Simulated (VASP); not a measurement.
## Single-point calculation, with input and output: La2O3 (part 2 of 2)

The same run, continued: La2O3 (5 atoms in the cell); Kohn-Sham DFT of a periodic cell, PBEsol, VASP PAW PBE potentials, recommended, no spin polarisation (VASP 6.6.1); cutoff 520 eV, 8×8×5 k-mesh, fermi-dirac of 0.05 eV. The structure derives from a Materials Project entry. It belongs to a series of runs on one base structure; here: atoms moved at random by about 0.05 A.

Geometry of the input (Å; fractional positions):
```
3.9308  0.0000  0.0000
-1.9654  3.4042  0.0000
0.0000  0.0000  6.1120
La 0.3395  0.6588  0.2460
La 0.6755  0.3387  0.7552
O  0.0056  0.0025  -0.0034
O  0.3362  0.6643  0.6502
O  0.6719  0.3266  0.3570
```

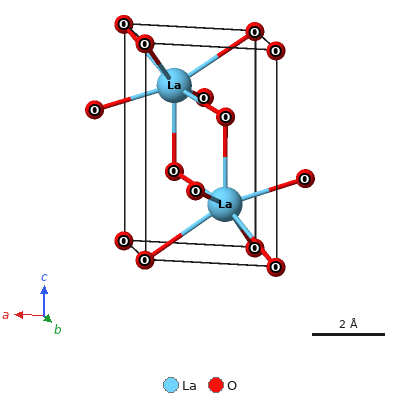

Fig. 1: The structure as given in the input (ball-and-stick view of the cell of the calculation, seen at an oblique angle; bonded neighbours outside the cell are drawn too).

## Parts of OUTCAR, continued
```
   LRPA    =     F    only Hartree local field effects (RPA)
 non-spin polarized calculation
  energy-cutoff  :      520.00
  volume of cell :       81.78
 maximum number of plane-waves:      2249
 NGX is ok and might be reduce to    30
   NGX = 15   NGY = 15   NGZ = 23

 number of electron      39.9999998 magnetization

 Free energy of the ion-electron system (eV)
  ---------------------------------------------------
  ext. energy  EPLUGINS =         0.00000000
  ---------------------------------------------------
  free energy    TOTEN  =       -43.67821359 eV

  energy without entropy =      -43.67821359  energy(sigma->0) =      -43.67821359

 E-fermi :   6.9951     XC(G=0): -10.7232     alpha+bet :-16.6374

 val. band max:        5.8012935832   @ k =  -0.2500   0.5000   0.4000
 cond. band min:       9.5983848075   @ k =   0.5000   0.0000   0.0000
 fundamental gap:      3.7970912242
 Fermi energy:         6.9951146363

 k-point     1 :       0.0000    0.0000    0.0000
  band No.  band energies     occupation
      1     -23.9682      2.00000
      2     -23.6631      2.00000
      3     -11.0415      2.00000
      4      -9.7504      2.00000
      5      -9.3540      2.00000
      6      -7.4528      2.00000
      7      -7.4193      2.00000
      8      -7.1532      2.00000
      9      -7.1358      2.00000
     10      -7.0697      2.00000
     11      -6.3056      2.00000
     12       3.4010      2.00000
     13       3.4120      2.00000
     14       3.6001      2.00000
     15       3.6450      2.00000
     16       3.7350      2.00000
     17       4.1198      2.00000
     18       5.4106      2.00000
     19       5.4475      2.00000
     20       5.6997      2.00000
     21      10.0673      0.00000
     22      10.3567      0.00000
     23      10.3796      0.00000
     24      10.8942      0.00000
     25      11.2184      0.00000
     26      11.2301      0.00000
     27      11.2514      0.00000
     28      11.4494      0.00000

 k-point     2 :       0.1250    0.0000    0.0000
  band No.  band energies     occupation
      1     -23.9427      2.00000
      2     -23.6501      2.00000
      3     -11.0374      2.00000
      4     -10.0487      2.00000
      5      -9.5732      2.00000
      6      -7.4941      2.00000
      7      -7.2190      2.00000
      8      -7.1550      2.00000
      9      -7.1067      2.00000
     10      -6.9805      2.00000
     11      -6.2817      2.00000
     12       3.3628      2.00000
     13       3.5602      2.00000
     14       3.6184      2.00000
     15       3.7293      2.00000
     16       3.7977      2.00000
     17       4.5396      2.00000
     18       5.2043      2.00000
     19       5.4070      2.00000
     20       5.6394      2.00000
     21      10.1921      0.00000
     22      10.3884      0.00000
     23      10.4957      0.00000
     24      10.9623      0.00000
     25      11.1877      0.00000
     26      11.2089      0.00000
     27      11.3197      0.00000
     28      11.4586      0.00000

 k-point     3 :       0.0000    0.1250    0.0000
  band No.  band energies     occupation
      1     -23.9430      2.00000
      2     -23.6502      2.00000
      3     -11.0347      2.00000
      4     -10.0385      2.00000
      5      -9.5701      2.00000
      6      -7.5114      2.00000
      7      -7.2074      2.00000
      8      -7.1768      2.00000
      9      -7.1037      2.00000
     10      -6.9636      2.00000
     11      -6.2958      2.00000
     12       3.3454      2.00000
     13       3.5638      2.00000
     14       3.6213      2.00000
     15       3.7462      2.00000
     16       3.7996      2.00000
     17       4.5269      2.00000
     18       5.1828      2.00000
     19       5.4356      2.00000
     20       5.6416      2.00000
     21      10.2023      0.00000
     22      10.4064      0.00000
     23      10.4835      0.00000
     24      10.9488      0.00000
     25      11.1915      0.00000
     26      11.1990      0.00000
     27      11.3242      0.00000
     28      11.4455      0.00000

 k-point     4 :      -0.1250    0.1250    0.0000
  band No.  band energies     occupation
      1     -23.9426      2.00000
      2     -23.6503      2.00000
      3     -11.0387      2.00000
      4     -10.0464      2.00000
      5      -9.5703      2.00000
      6      -7.4861      2.00000
      7      -7.2332      2.00000
      8      -7.1630      2.00000
      9      -7.1063      2.00000
     10      -6.9765      2.00000
     11      -6.2757      2.00000
     12       3.3776      2.00000
     13       3.5543      2.00000
     14       3.6028      2.00000
     15       3.7319      2.00000
     16       3.7947      2.00000
     17       4.5409      2.00000
     18       5.2076      2.00000
     19       5.4093      2.00000
     20       5.6387      2.00000
     21      10.1901      0.00000
     22      10.3875      0.00000
     23      10.4973      0.00000
     24      10.9670      0.00000
     25      11.1886      0.00000
     26      11.2160      0.00000
     27      11.3144      0.00000
     28      11.4484      0.00000

 k-point     5 :       0.2500    0.0000    0.0000
  band No.  band energies     occupation
      1     -23.8788      2.00000
      2     -23.6199      2.00000
      3     -11.1171      2.00000
      4     -10.6317      2.00000
      5      -9.7771      2.00000
      6      -7.6272      2.00000
      7      -7.3524      2.00000
      8      -7.2281      2.00000
      9      -7.1176      2.00000
     10      -6.5711      2.00000
     11      -5.9940      2.00000
     12       3.2931      2.00000
     13       3.7468      2.00000
     14       3.9491      2.00000
     15       4.0879      2.00000
     16       4.1764      2.00000
     17       4.8012      2.00000
     18       4.9382      2.00000
     19       5.4277      2.00000
     20       5.5785      2.00000
     21       9.9560      0.00000
     22      10.4867      0.00000
     23      10.7650      0.00000
     24      11.1215      0.00000
     25      11.1403      0.00000
     26      11.2401      0.00000
     27      11.3594      0.00000
     28      11.4214      0.00000

 [... the levels of 18 k-points are left out ...]

 k-point    24 :      -0.1250    0.5000    0.0000
  band No.  band energies     occupation
      1     -23.7835      2.00000
      2     -23.5813      2.00000
      3     -11.3559      2.00000
      4     -11.2171      2.00000
      5      -9.6789      2.00000
      6      -8.0067      2.00000
      7      -7.6830      2.00000
      8      -7.4736      2.00000
      9      -7.1758      2.00000
     10      -5.9296      2.00000
     11      -5.6543      2.00000
     12       3.6277      2.00000
     13       3.9134      2.00000
     14       4.0179      2.00000
     15       4.4041      2.00000
     16       4.8811      2.00000
     17       5.0731      2.00000
     18       5.1255      2.00000
     19       5.4313      2.00000
     20       5.4619      2.00000
     21       9.7068      0.00000
     22      10.4729      0.00000
     23      10.8814      0.00000
     24      11.0086      0.00000
     25      11.1507      0.00000
     26      11.2567      0.00000
     27      11.2965      0.00000
     28      11.3441      0.00000

 [... further k-points ...]

------------------------ aborting loop because EDIFF is reached ----------------------------------------

  FORCE on cell =-STRESS in cart. coord.  units (eV):
  Direction    XX          YY          ZZ          XY          YZ          ZX
  --------------------------------------------------------------------------------------
  -------------------------------------------------------------------------------------
  Total       -1.5128096     -1.9280186     -1.5844401     -0.0035836     -0.1863687      0.0468926
  in kB      -29.6365181    -37.7706204    -31.0397861     -0.0702037     -3.6510339      0.9186434
  external PRESSURE =     -32.8156416 kB  Pullay stress =       0.0000000 kB

 VOLUME and BASIS-vectors are now :
 -----------------------------------------------------------------------------
  energy-cutoff  :      520.00
  volume of cell :       81.78
      direct lattice vectors                 reciprocal lattice vectors
     3.930777878  0.000000000  0.000000000     0.254402571  0.146879393  0.000000000
    -1.965388939  3.404153499  0.000000000     0.000000000  0.293758786  0.000000000
     0.000000000  0.000000000  6.111953520     0.000000000  0.000000000  0.163613810

 POSITION                                       TOTAL-FORCE (eV/Angst)
 -----------------------------------------------------------------------------------
      0.03956      2.24268      1.50342        -0.050855      0.059591      0.261040
      1.98935      1.15311      4.61592        -0.014141     -0.176937     -0.105134
      0.01700      0.00843      6.09144         0.012460     -0.049239      0.238890
      0.01591      2.26148      3.97372         0.077915      0.095954     -0.208376
      1.99928      1.11195      2.18188        -0.025378      0.070631     -0.186420
 -----------------------------------------------------------------------------------
    total drift:                                0.000308      0.000009     -0.000123

  FREE ENERGIE OF THE ION-ELECTRON SYSTEM (eV)
  ---------------------------------------------------
  free  energy   TOTEN  =       -43.6782135865 eV

  energy  without entropy=      -43.6782135865  energy(sigma->0) =      -43.67821359
```

## CONTCAR
```
La2O3
   1.00000000000000
     3.9307778779999998    0.0000000000000000    0.0000000000000000
    -1.9653889389999999    3.4041534990000000    0.0000000000000000
     0.0000000000000000    0.0000000000000000    6.1119535200000001
  La              O
     2     3
Direct
     0.3394669999999991    0.6588080000000005    0.2459800000000030
     0.6754630000000006    0.3387370000000018    0.7552280000000025
     0.0055619999999976    0.0024749999999969    0.9966440000000034
     0.3362109999999987    0.6643290000000022    0.6501560000000026
     0.6719440000000034    0.3266459999999967    0.3569859999999991

  0.00000000E+00  0.00000000E+00  0.00000000E+00
  0.00000000E+00  0.00000000E+00  0.00000000E+00
  0.00000000E+00  0.00000000E+00  0.00000000E+00
  0.00000000E+00  0.00000000E+00  0.00000000E+00
  0.00000000E+00  0.00000000E+00  0.00000000E+00
```

## Summary

```tsv
quantity	value
outcome	converged
space group (tolerance 0.01 Å)	P1 (1)
electrons treated	40
free energy	−43.6782 eV
Fermi energy	6.995 eV
gap on the k-point mesh	3.80 eV
pressure	−3.28 GPa
largest force (length of the vector)	0.273 eV/Å
hardware	2 threads of Intel Xeon (Emerald Rapids), 360 GiB of memory available, shared host
```
